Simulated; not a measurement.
**CoS: properties at the relaxed cell**

This session takes CoS and sets out to relax it again with other functionals.

Method: DFT PBE, scalar-relativistic, plane waves, PAW.

## Step 1: The system as given

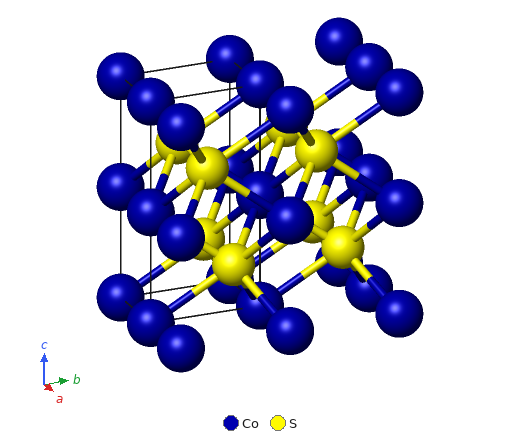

Start, viewed slightly off an axis; cobalt blue, sulfur yellow. 2×2×1 cells are drawn. Atoms on the faces are drawn again on the opposite ones.

As a file:

```xyz
4
Lattice="3.3471 0.0000 0.0000 -1.6736 2.8987 0.0000 0.0000 0.0000 5.1338" Properties=species:S:1:pos:R:3 pbc="T T T"
Co    0.0000    0.0000    0.0000
Co    0.0000    0.0000    2.5669
S     0.0000    1.9325    1.2835
S     1.6736    0.9662    3.8504
```

It is the result of an earlier relaxation at this level (volume 12.45 Å³/atom; gap on the mesh: none (metal)).

## Step 2: Relaxing with LDA

input.yaml reads:

```yaml
crystal:
  lattice:
    - [3.3471262882, 0.0, 0.0]
    - [-1.6735631441, 2.8986963953, 0.0]
    - [0.0, 0.0, 5.1338394208]
  atoms:
    - { symbol: Co, position: [0.0, 0.0, 0.0] }
    - { symbol: Co, position: [0.0, 0.0, 0.5] }
    - { symbol: S, position: [0.3333333333, 0.6666666667, 0.25] }
    - { symbol: S, position: [0.6666666667, 0.3333333333, 0.75] }
basis:
  ecutwfc: 420
kpoints:
  mp_grid: { grid: [15, 15, 8] }
hamiltonian:
  xc: lda
scf:
  occupations: { method: gaussian, width: 0.1 }
output:
  forces: true
  stress: true
  eigenvalues: true
relax:
  adjacent_minimum: "off"
  f_tol: 0.005
  max_steps: 50
  cell: { stress_tol: 0.05 }
```

The program printed:

```text
Warning: RAYON_NUM_THREADS=1 ignored (pool sized by the plan → 1); use --threads N
Engine: dft, x86_64-unknown-linux-gnu
Pseudopotentials: kind: paw
Pseudopotential: Co, paw, valence charge 17, recommended cutoff 420 eV (normal), Co.paw
Pseudopotential: S, paw, valence charge 6, recommended cutoff 420 eV (normal), S.paw
Functional definition: SPW92
  exchange = slater_x
  correlation = pw_c
Crystal: 4 atoms, lattice volume = 49.810 Å³
Basis set: ecut = 420 eV, 965 PW (Γ)
Bands: 28, of which v1, the nominal top of the filled ones, is band 23 counted from 1 (22 counted from 0)
Symmetry: 24 space group operations
Space group: P63/mmc (ITA 194), of the structure as read, at distance tolerance 3.7e-5 Å
k-points: 135 of 1800
Non-local potential: Co, projectors of the file, l = 0: 3, l = 1: 2, l = 2: 3, l = 3: 1
Non-local potential: S, projectors of the file, l = 0: 2, l = 1: 2, l = 2: 2
PAW form: soft (Blöchl's): semilocal exchange-correlation on the pseudo side does not see the compensation charge
PAW frozen core: Co, regenerated for the run's functional, and the local potential with it (the file was generated under x = pbe(κ = 0.804, μ = 0.2195149727645171), c = pbe(β = 0.06672455060314922))
PAW frozen core: S, regenerated for the run's functional, and the local potential with it (the file was generated under x = pbe(κ = 0.804, μ = 0.2195149727645171), c = pbe(β = 0.06672455060314922))
PAW one-centre angular grid: Co, 590 points (default); XC on 64 Gauss nodes
PAW one-centre angular grid: S, 110 points (default); XC on 64 Gauss nodes
Initial density: superposition of atomic densities (neutral atoms: chi_scale 0, normalization atom), corrected by the library's trained network
Initial wavefunctions: pseudopotential atomic-orbital guess
Functional: x = slater, c = lda
SCF iter   1: F=—  HF=-11866.379083 eV  |F-HF|=—  |Δ(HF+E_count)|=         —  Δρ=1.42e-2  dr2=3.14e-2  ethr=1.77e-3  ⟨swp⟩=5.1  Hψ=15550  notcnv=0
preconditioner: auto → Kerker (q_TF=auto, 2.692 Å⁻¹)  [metal: Δε(μ)=0.004 eV  Ē_g=7.449 eV  σ=0.100 eV  W_gap=0.02  n_scr=22 (ndim 8)  ℏωp=28.8 eV  f_vac=0.000  D(μ)=2.95/eV (n_scr^D=34)]
SCF iter   2: F=—  HF=-11866.370996 eV  |F-HF|=—  |Δ(HF+E_count)|=   8.09e-3  Δρ=4.72e-3  dr2=4.45e-3  ethr=6.83e-5  ⟨swp⟩=2.1  Hψ=6676  notcnv=0  defer=13
SCF iter   3: F=—  HF=-11866.370141 eV  |F-HF|=—  |Δ(HF+E_count)|=   8.55e-4  Δρ=1.57e-3  dr2=8.56e-4  ethr=9.67e-6  ⟨swp⟩=1.9  Hψ=6399  notcnv=0  defer=13
SCF iter   4: F=—  HF=-11866.369936 eV  |F-HF|=—  |Δ(HF+E_count)|=   2.05e-4  Δρ=2.60e-4  dr2=3.50e-5  ethr=1.86e-6  ⟨swp⟩=1.1  Hψ=3788  notcnv=0  defer=13
SCF iter   5: F=—  HF=-11866.369941 eV  |F-HF|=—  |Δ(HF+E_count)|=   5.47e-6  Δρ=1.19e-4  dr2=4.60e-6  ethr=7.61e-8  ⟨swp⟩=2.4  Hψ=5872  notcnv=0  defer=13
SCF iter   6: F=—  HF=-11866.369941 eV  |F-HF|=—  |Δ(HF+E_count)|=   2.95e-7  Δρ=5.55e-5  dr2=6.43e-7  ethr=1.00e-8  ⟨swp⟩=2.1  Hψ=5140  notcnv=0  defer=13
SCF iter   7: F=-11866.369941 eV  HF=-11866.369941 eV  |F-HF|=2.81e-8  |Δ(HF+E_count)|=   1.08e-7  Δρ=1.38e-5  dr2=5.70e-8  ethr=2.17e-10  ⟨swp⟩=5.3  Hψ=16179  notcnv=0
SCF 1 converged in 7 iterations: F = -11866.369941 eV  dr2 = 5.70e-8
relax step   1: F+E_penalty+E_count = -11866.36994067 eV  Δ(F+E_penalty+E_count) = +0.000e0 eV  max|allowed force component| = 9.252e-18 eV/Å  Δτ_max = 0.0000 Å  P = -12.546 GPa  Ω = 49.810 Å³  (7 SCF iters, dr2 threshold 1.00e-7 eV, accepted)
Crystal: 4 atoms, lattice volume = 47.914 Å³
Basis set: ecut = 420 eV, 953 PW (Γ)
Initial density: handed on by an earlier stage of this run
Initial wavefunctions: those handed on with the density
iter 1 solved again at ethr=2.42e-5 eV; its pass at ethr=3.10e-3 eV (dr2=1.11e-2 eV) is discarded
SCF iter   1: F=—  HF=-11866.489603 eV  |F-HF|=—  |Δ(HF+E_count)|=         —  Δρ=4.11e-3  dr2=1.08e-2  ethr=2.42e-5  ⟨swp⟩=1.1  Hψ=17997  notcnv=0
preconditioner: auto → Kerker (q_TF=auto, 2.710 Å⁻¹)  [metal: Δε(μ)=0.011 eV  Ē_g=7.694 eV  σ=0.100 eV  W_gap=0.06  n_scr=22 (ndim 8)  ℏωp=29.4 eV  f_vac=0.000  D(μ)=2.63/eV (n_scr^D=22)]
SCF iter   2: F=—  HF=-11866.488211 eV  |F-HF|=—  |Δ(HF+E_count)|=   1.39e-3  Δρ=2.49e-3  dr2=4.47e-3  ethr=2.34e-5  ⟨swp⟩=1.0  Hψ=3780  notcnv=0
SCF iter   3: F=—  HF=-11866.487062 eV  |F-HF|=—  |Δ(HF+E_count)|=   1.15e-3  Δρ=6.74e-4  dr2=2.46e-4  ethr=9.73e-6  ⟨swp⟩=2.1  Hψ=5115  notcnv=0
SCF iter   4: F=—  HF=-11866.487029 eV  |F-HF|=—  |Δ(HF+E_count)|=   3.29e-5  Δρ=3.41e-4  dr2=3.77e-5  ethr=5.34e-7  ⟨swp⟩=2.1  Hψ=4940  notcnv=0
SCF iter   5: F=—  HF=-11866.487035 eV  |F-HF|=—  |Δ(HF+E_count)|=   5.32e-6  Δρ=1.02e-4  dr2=4.02e-6  ethr=8.20e-8  ⟨swp⟩=2.6  Hψ=6823  notcnv=0
SCF iter   6: F=—  HF=-11866.487034 eV  |F-HF|=—  |Δ(HF+E_count)|=   3.59e-7  Δρ=2.71e-5  dr2=2.00e-7  ethr=8.70e-10  ⟨swp⟩=3.0  Hψ=16235  notcnv=0
SCF iter   7: F=-11866.487034 eV  HF=-11866.487034 eV  |F-HF|=2.75e-8  |Δ(HF+E_count)|=   8.16e-8  Δρ=1.62e-5  dr2=6.99e-8  ethr=4.35e-10  ⟨swp⟩=5.0  Hψ=16016  notcnv=0
SCF 2 converged in 7 iterations: F = -11866.487034 eV  dr2 = 6.99e-8
relax step   2: F+E_penalty+E_count = -11866.48703428 eV  Δ(F+E_penalty+E_count) = -1.171e-1 eV  max|allowed force component| = 9.252e-17 eV/Å  Δτ_max = 0.0000 Å  P = -6.369 GPa  Ω = 47.914 Å³  energy of the carried Pulay correction = +1.376e-3 eV  (7 SCF iters, dr2 threshold 4.00e-7 eV, accepted)
Crystal: 4 atoms, lattice volume = 46.103 Å³
Basis set: ecut = 420 eV, 929 PW (Γ)
iter 1 solved again at ethr=2.22e-5 eV; its pass at ethr=3.10e-3 eV (dr2=1.02e-2 eV) is discarded
SCF iter   1: F=—  HF=-11866.522927 eV  |F-HF|=—  |Δ(HF+E_count)|=         —  Δρ=4.11e-3  dr2=9.83e-3  ethr=2.22e-5  ⟨swp⟩=1.1  Hψ=18040  notcnv=0
preconditioner: auto → Kerker (q_TF=auto, 2.727 Å⁻¹)  [metal: Δε(μ)=0.018 eV  Ē_g=7.944 eV  σ=0.100 eV  W_gap=0.10  n_scr=22 (ndim 8)  ℏωp=30.0 eV  f_vac=0.000  D(μ)=2.41/eV (n_scr^D=22)]
SCF iter   2: F=—  HF=-11866.521682 eV  |F-HF|=—  |Δ(HF+E_count)|=   1.25e-3  Δρ=2.49e-3  dr2=4.17e-3  ethr=2.14e-5  ⟨swp⟩=1.0  Hψ=3780  notcnv=0
SCF iter   3: F=—  HF=-11866.520596 eV  |F-HF|=—  |Δ(HF+E_count)|=   1.09e-3  Δρ=6.99e-4  dr2=2.54e-4  ethr=9.07e-6  ⟨swp⟩=2.2  Hψ=5165  notcnv=0
SCF iter   4: F=—  HF=-11866.520570 eV  |F-HF|=—  |Δ(HF+E_count)|=   2.58e-5  Δρ=3.62e-4  dr2=3.81e-5  ethr=5.51e-7  ⟨swp⟩=2.1  Hψ=4939  notcnv=0
SCF iter   5: F=—  HF=-11866.520578 eV  |F-HF|=—  |Δ(HF+E_count)|=   7.96e-6  Δρ=1.09e-4  dr2=4.63e-6  ethr=8.29e-8  ⟨swp⟩=2.7  Hψ=6389  notcnv=0
SCF iter   6: F=—  HF=-11866.520578 eV  |F-HF|=—  |Δ(HF+E_count)|=   4.97e-7  Δρ=3.06e-5  dr2=2.36e-7  ethr=8.70e-10  ⟨swp⟩=3.5  Hψ=16437  notcnv=0
SCF iter   7: F=-11866.520578 eV  HF=-11866.520578 eV  |F-HF|=1.65e-8  |Δ(HF+E_count)|=   1.21e-7  Δρ=1.49e-5  dr2=6.07e-8  ethr=5.14e-10  ⟨swp⟩=5.0  Hψ=16240  notcnv=0
SCF 3 converged in 7 iterations: F = -11866.520578 eV  dr2 = 6.07e-8
relax step   3: F+E_penalty+E_count = -11866.52057776 eV  Δ(F+E_penalty+E_count) = -3.354e-2 eV  max|allowed force component| = 1.550e-16 eV/Å  Δτ_max = 0.0000 Å  P = +1.049 GPa  Ω = 46.103 Å³  energy of the carried Pulay correction = +2.743e-3 eV  (7 SCF iters, dr2 threshold 4.00e-7 eV, accepted)
[... 11 lines left out ...]
relax step   4: F+E_penalty+E_count = -11866.52118166 eV  Δ(F+E_penalty+E_count) = -6.039e-4 eV  max|allowed force component| = 1.110e-16 eV/Å  Δτ_max = 0.0000 Å  P = -0.000 GPa  Ω = 46.335 Å³  energy of the carried Pulay correction = +2.566e-3 eV  (6 SCF iters, dr2 threshold 4.00e-7 eV, accepted)
[... 11 lines left out ...]
relax step   5: F+E_penalty+E_count = -11866.51945666 eV  Δ(F+E_penalty+E_count) = +1.725e-3 eV  max|allowed force component| = 1.110e-16 eV/Å  Δτ_max = 0.0000 Å  P = -0.064 GPa  Ω = 46.335 Å³  stress off target by 8.92e-2 GPa  SCF on the basis re-selected at this cell (its energy is not comparable with the rows above)  (7 SCF iters)
[... 13 lines left out ...]
relax step   6: F+E_penalty+E_count = -11866.51946992 eV  Δ(F+E_penalty+E_count) = -1.326e-5 eV  max|allowed force component| = 1.827e-16 eV/Å  Δτ_max = 0.0000 Å  P = -0.002 GPa  Ω = 46.321 Å³  energy of the carried Pulay correction = +9.994e-6 eV  (6 SCF iters, dr2 threshold 1.99e-8 eV, accepted)
iter 1 solved again at ethr=2.57e-7 eV; its pass at ethr=3.10e-3 eV (dr2=1.18e-4 eV) is discarded
SCF iter   1: F=—  HF=-11866.519460 eV  |F-HF|=—  |Δ(HF+E_count)|=         —  Δρ=1.82e-6  dr2=3.31e-10  ethr=2.57e-7  ⟨swp⟩=3.0  Hψ=25410  notcnv=0
eigensolver tolerance schedule: the retry pair's looser diagonalisation over-reported the residual by 357303.20 of it (diagonalisation noise at an unbounded share of the residual, at the tolerance the schedule requests for it); recorded, not acted on — ethr = c·dr2/N_el stays at c = 1.0e-1
preconditioner: auto → Kerker (q_TF=auto, 2.725 Å⁻¹)  [metal: Δε(μ)=0.020 eV  Ē_g=7.909 eV  σ=0.100 eV  W_gap=0.11  n_scr=22 (ndim 8)  ℏωp=29.9 eV  f_vac=0.000  D(μ)=2.43/eV (n_scr^D=22)]
SCF iter   2: F=—  HF=-11866.519460 eV  |F-HF|=—  |Δ(HF+E_count)|=   7.24e-8  Δρ=1.23e-6  dr2=2.79e-10  ethr=1.00e-12  ⟨swp⟩=4.0  Hψ=10937  notcnv=0
iter 3 did not close the SCF: its close was put off for the readings that it lacked (scf_convergence_deferred on its scf_iter line)
SCF iter   3: F=-11866.519460 eV  HF=-11866.519460 eV  |F-HF|=2.73e-11  |Δ(HF+E_count)|=  1.09e-10  Δρ=3.24e-7  dr2=3.09e-11  ethr=1.00e-12  ⟨swp⟩=1.0  Hψ=3780  notcnv=0
iter 4 did not close the SCF: its close was put off for the readings that it lacked (scf_convergence_deferred on its scf_iter line)
SCF iter   4: F=-11866.519460 eV  HF=-11866.519460 eV  |F-HF|=1.82e-12  |Δ(HF+E_count)|=  5.46e-12  Δρ=1.47e-7  dr2=3.79e-12  ethr=1.00e-12  ⟨swp⟩=1.0  Hψ=3780  notcnv=0
iter 5 did not close the SCF: its close was put off for the readings that it lacked (scf_convergence_deferred on its scf_iter line)
SCF iter   5: F=-11866.519460 eV  HF=-11866.519460 eV  |F-HF|=1.82e-12  |Δ(HF+E_count)|=    0.00e0  Δρ=3.51e-8  dr2=6.06e-13  ethr=1.00e-12  ⟨swp⟩=1.0  Hψ=3780  notcnv=0
iter 6 did not close the SCF: its close was put off for the readings that it lacked (scf_convergence_deferred on its scf_iter line)
SCF iter   6: F=-11866.519460 eV  HF=-11866.519460 eV  |F-HF|=5.46e-12  |Δ(HF+E_count)|=  3.64e-12  Δρ=2.53e-8  dr2=2.11e-13  ethr=1.00e-12  ⟨swp⟩=1.0  Hψ=3780  notcnv=0
SCF iter   7: F=-11866.519460 eV  HF=-11866.519460 eV  |F-HF|=0.00e0  |Δ(HF+E_count)|=  5.46e-12  Δρ=1.20e-8  dr2=3.80e-14  ethr=1.00e-12  ⟨swp⟩=2.0  Hψ=9571  notcnv=0
SCF 7 converged in 7 iterations: F = -11866.519460 eV  dr2 = 3.80e-14
relax step   7: F+E_penalty+E_count = -11866.51946028 eV  Δ(F+E_penalty+E_count) = +9.636e-6 eV  max|allowed force component| = 1.180e-16 eV/Å  Δτ_max = 0.0000 Å  P = -0.003 GPa  Ω = 46.321 Å³  stress off target by 9.03e-3 GPa  SCF on the basis re-selected at this cell (its energy is not comparable with the rows above)  (7 SCF iters)
basis re-selected at this cell: Δ(F+E_penalty+E_count) = +9.636e-6 eV, ΔP = -0.000 GPa vs the last step (what re-selecting the basis moved, of the pressure what is left beyond the Pulay correction that the steps carried, after the strain that the cell walked since its last selection, with what the two solves' SCF thresholds leave and, on support functions, any second-order correction that the steps lacked; it is no measure of the basis error at this ecutwfc). This SCF's stress stands 9.03e-3 GPa from its target on what of the cell is left free (relax.cell.stress_tol is 5.00e-2 GPa) and its largest allowed force component is 1.18e-16 eV/Å (relax.f_tol is 5.00e-3 eV/Å): within both
SCF converged after 7 iterations
Free energy (F): -11866.519460 eV
Harris-Foulkes:  -11866.519460 eV  (|F-HF|=0.00e0)
Internal energy: -11866.507335 eV  (E = F + TS)
E sigma→0 (E₀):  -11866.513398 eV
Entropy (-TS):   -0.012125 eV (-3.031 meV/atom)
Fermi energy:    16.029684 eV
--- Per-component energies (eV) ---
  E_band       = -488.908547
  E_kinetic    = 1136.579430
  E_local      = -7119.719683  (includes V_loc(G=0)·N_el)
  E_nonlocal   = 989.062625
  E_hartree    = 3048.987611
  E_xc         = -512.297413
  E_vxc        = -590.785583  (∫ρ·V_xc dr)
  E_paw        = -4049.897229  (= ΣΔE_a)
  E_vpaw       = -1002.020604  (= ΣTr[D̂ρ^β])
  E_aug_tail   = 0.000064  (compensation charges beyond the density's cutoff)
  E_ewald      = -5360.365636
  E_core_change = 1.142896  (= ΣΔE_core)
  E_smearing   = -0.012125  (= −TS)
  E_closure    = -0.000000  (closes the sum)
  Σ components = -11866.519460   (vs F -11866.519460, Δ=0.00e0)
--- Forces (eV/Å), atoms counted from 1 ---
  atom   1  Co     0.00000000    -0.00000000    -0.00000000
  atom   2  Co     0.00000000     0.00000000     0.00000000
  atom   3  S     -0.00000000    -0.00000000     0.00000000
  atom   4  S      0.00000000     0.00000000    -0.00000000
  max |Σ_I F_I| component: 9.25e-18 eV/Å
--- Stress (GPa, compression-positive) ---
       -0.008711       0.000000       0.000000
        0.000000      -0.008711       0.000000
        0.000000       0.000000       0.009034
  P = ⅓ Tr σ = -0.0028 GPa (-0.028 kbar)
--- Band table (eV; the first three rows and the last of 135) ---
  k-point 0: bands = ["-78.3101", "-78.2893", "-42.2341", "-42.0400", "-42.0056", "-42.0056", "-41.9854", "-41.9854", "-1.1526", "1.9452", "7.0601", "10.2416", "10.2416", "12.2945", "13.2747", "13.2747", "13.5885", "13.5885", "14.1994", "14.1994", "14.9842", "14.9842", "15.1958", "16.5494", "18.5781", "18.5781", "19.3764", "22.3006"]
  k-point 1: bands = ["-78.3093", "-78.2901", "-42.2267", "-42.0474", "-42.0048", "-42.0048", "-41.9862", "-41.9862", "-1.0761", "1.7283", "7.3773", "10.3055", "10.3055", "12.2747", "13.0863", "13.0863", "13.3220", "13.3220", "14.5193", "14.5193", "14.9611", "15.1353", "15.1353", "16.3336", "18.4964", "18.4964", "19.6124", "22.5509"]
  k-point 2: bands = ["-78.3070", "-78.2924", "-42.2058", "-42.0686", "-42.0026", "-42.0026", "-41.9883", "-41.9883", "-0.8494", "1.2096", "8.1892", "10.4963", "10.4963", "12.0862", "12.4033", "12.4033", "13.4598", "13.4598", "14.4754", "14.4754", "14.5288", "15.7801", "15.7801", "15.8299", "18.2475", "18.2475", "20.1992", "22.8661"]
  k-point 134: bands = ["-78.2988", "-78.2988", "-42.1354", "-42.1354", "-42.0051", "-42.0051", "-42.0048", "-42.0048", "1.8391", "1.8391", "8.2436", "8.2436", "9.0171", "9.0171", "11.0819", "11.0819", "14.0771", "14.0771", "14.2392", "14.2392", "15.0712", "15.0712", "15.2894", "15.2894", "18.2670", "18.2670", "22.0033", "22.0033"]
--- Relaxed structure (5 steps of the walk, 5 accepted, 2 SCFs on fresh bases) ---
  F+E_penalty+E_count = -11866.51946028 eV   max|allowed force component| = 1.180e-16 eV/Å   (the final SCF, on the basis selected at the relaxed cell)
  cell:  # Å, volume = 46.3213 Å³
    - [3.2788261830704273, -9.198129462330614e-34, -4.81806781360175e-34]
    - [-1.6394130915352136, 2.8395467691325567, 2.282592418202837e-34]
    - [-7.389977056010694e-34, -2.239386986669907e-35, 4.975232837688762]
  atoms:
    - { symbol: Co, position: [2.6243751111232862e-34, -5.052302928068561e-35, -8.236092143148846e-84] }
    - { symbol: Co, position: [2.921213324296972e-34, -7.267011060920533e-35, 0.5] }
    - { symbol: S, position: [0.33333333333333326, 0.6666666666666665, 0.25] }
    - { symbol: S, position: [0.6666666666666665, 0.33333333333333326, 0.75] }
```

It took 49 s on 1 thread of an x86-64 CPU, shared host; peak memory 0.48 GiB.

The steps of the relaxation:

```csv
step,energy from step 1 (eV/cell),largest force component (eV/Å),pressure (GPa),volume (Å³)
1,0.0000,0.0000,-12.55,49.81
2,-0.1171,0.0000,-6.37,47.91
3,-0.1506,0.0000,1.05,46.10
4,-0.1512,0.0000,0.00,46.33
5,-0.1495,0.0000,-0.06,46.33
6,-0.1495,0.0000,0.00,46.32
7,-0.1495,0.0000,0.00,46.32
```

Step 1 is the start. Steps 5, 7 each repeat the geometry before them on a plane-wave basis chosen anew, so the energy can jump there without any move.

|  | before | after | change |
| --- | --- | --- | --- |
| a (Å) | 3.347 | 3.279 | -2.0 % |
| b (Å) | 3.347 | 3.279 | -2.0 % |
| c (Å) | 5.134 | 4.975 | -3.1 % |
| volume (Å³/atom) | 12.45 | 11.58 | -7.0 % |
| shortest distance (Å) | 2.320 | 2.265 | -2.4 % |
| space group (0.01 Å) | P6_3/mmc | P6_3/mmc | same |

Forces and stress were held to the start's 24 operations: a distortion of lower symmetry was not tested.

(Continued in part 2 of 2.)
